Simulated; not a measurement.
System: a (110) slab cut from HfO₂ (Fm-3m), ended by HfO₂ planes, 24 atoms in the cell, the slab at its places in the relaxed adsorbed structure.

```cif
data_structure
_symmetry_space_group_name_H-M 'P 1'
_symmetry_Int_Tables_number 1
_cell_length_a 7.2091
_cell_length_b 5.0976
_cell_length_c 25.6955
_cell_angle_alpha 90.000
_cell_angle_beta 90.000
_cell_angle_gamma 90.000
_cell_volume 944.29
loop_
_atom_site_label
_atom_site_type_symbol
_atom_site_fract_x
_atom_site_fract_y
_atom_site_fract_z
_atom_site_occupancy
Hf1 Hf 0.25000 0.50000 0.31134 1
Hf2 Hf 0.75000 0.50000 0.31134 1
O1 O 0.50000 0.75000 0.31134 1
O2 O 0.00000 0.75000 0.31134 1
O3 O 0.50000 0.25000 0.31134 1
O4 O 0.00000 0.25000 0.31134 1
Hf3 Hf 0.50000 0.00000 0.38148 1
Hf4 Hf 0.00000 0.00000 0.38148 1
O5 O 0.75000 0.25000 0.38148 1
O6 O 0.25000 0.25000 0.38148 1
O7 O 0.75000 0.75000 0.38148 1
O8 O 0.25000 0.75000 0.38148 1
Hf5 Hf 0.75120 0.51110 0.45225 1
Hf6 Hf 0.24758 0.47705 0.45626 1
O9 O 0.01198 0.71473 0.45113 1
O10 O 0.48480 0.71395 0.44950 1
O11 O 0.98229 0.21823 0.45255 1
O12 O 0.52599 0.22187 0.45709 1
Hf7 Hf 0.01254 0.97020 0.51768 1
Hf8 Hf 0.47546 0.96293 0.51761 1
O13 O 0.24718 0.21777 0.51772 1
O14 O 0.82525 0.31651 0.53733 1
O15 O 0.24911 0.72769 0.52586 1
O16 O 0.74315 0.80532 0.50973 1
```

DFT PBE, scalar-relativistic, plane waves, PAW, no spin polarisation, 2×3×1 k mesh, 420 eV cutoff, Gaussian smearing of 0.05 eV.

What does the potential across the slab give for the band edges against vacuum?

From the vacuum level at the right face the ionisation potential is 4.23 eV and the electron affinity 2.88 eV; at the left face they are 3.23 and 1.89 eV. The slab's gap, their difference before rounding, is 1.34 eV. The vacuum level is 1.00 eV higher at the right than at the left, so the slab carries a dipole along its normal; the ramp in the vacuum, at or near the edge of the plot, is the dipole correction that keeps each side flat. The outermost atoms are 5.8 Å apart, which leaves 19.9 Å of vacuum in a cell 25.7 Å high.

The atoms aren't at rest in this cell (largest force 4.5 eV/Å), so the relaxed material can differ. Spin-orbit coupling is left out, which matters for Hf.

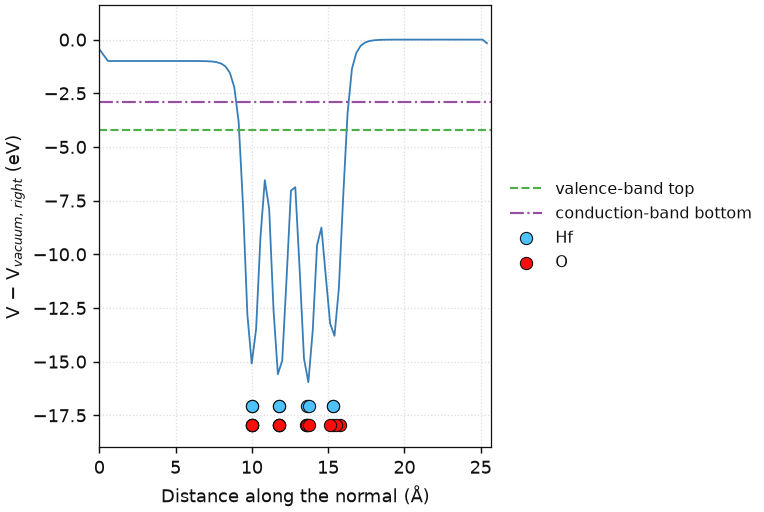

Plane-averaged electrostatic potential energy of an electron across the slab; circles at the bottom mark the heights of the atoms.

Run time: the PBE single point behind this (24 atoms in its input) needed 32 s (wall time) on 4 threads of Arm Neoverse V2, with a peak memory of 2.6 GiB. Launch command: `dft run input.yaml --threads 4 --pin off --max-ram 10240MiB --backend cpu --events-out ev --progress --plain --runs-dir out`. The host was shared, so the time is rough. The program was a development build.
